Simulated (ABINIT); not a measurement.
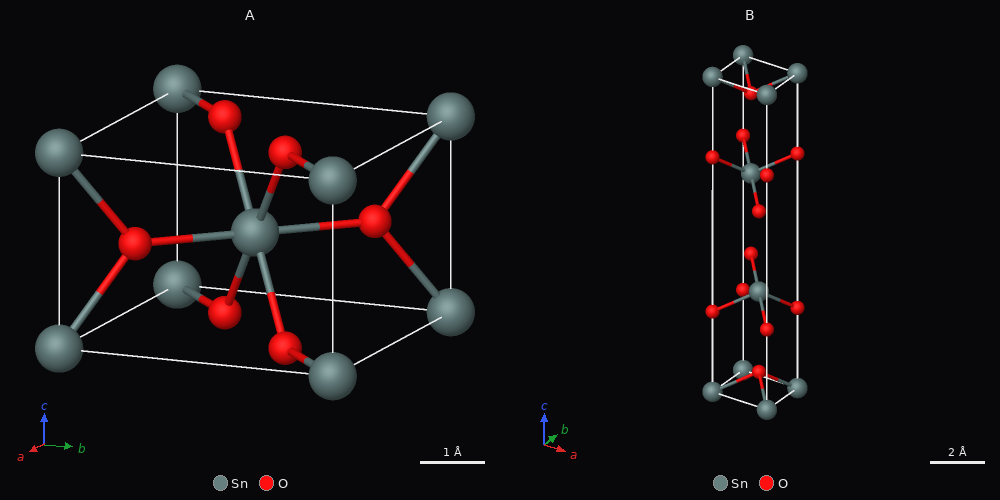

Two structures of SnO2, each relaxed (cell and atoms) at zero pressure; conventional cells in solid outline, small ones repeated, each panel with its own scale. Alike in all runs: ABINIT 10.8.3 (patched build); functional LDA; potentials JTH PAW LDA v2.0; cutoff 626 eV; occupations fermi-dirac, width 0.05 eV; no spin polarisation; no spin-orbit coupling.

### Name the structure in each panel.

A: rutile, P4₂/mnm; B: 9 atoms a cell on a rhombohedral (trigonal R) lattice, R-3m.

### Rank them by energy, lowest first.

A, then B (+194 meV/atom), static energies at zero smearing.

### Collect the results in a table.

| panel | space group | E − E(lowest) (meV/atom) | volume (Å³/atom) | gap (eV) |
| --- | --- | --- | --- | --- |
| A | P4₂/mnm | 0 | 11.8 | 1.19 |
| B | R-3m | 194 | 12.1 | 1.55 |

The starts are database entries or structure types tried for this composition, and the most stable form need not be among them. Gaps are the least found among the computed k-points; where the band edges lie elsewhere, the true gap is smaller, at times by an eV.

Caveat: semilocal functionals give gaps below the measured ones.

Of two timed runs behind this (LDA cell relaxation; inputs of 3 to 6 atoms), the shorter took 7.5 min of wall time and the longer 14 min, on one thread of AMD EPYC 9R45 (Zen 5) or Arm Neoverse V2. Launch command: `abinit run.abi > log 2>&1`. The hosts were shared, so the times are rough.
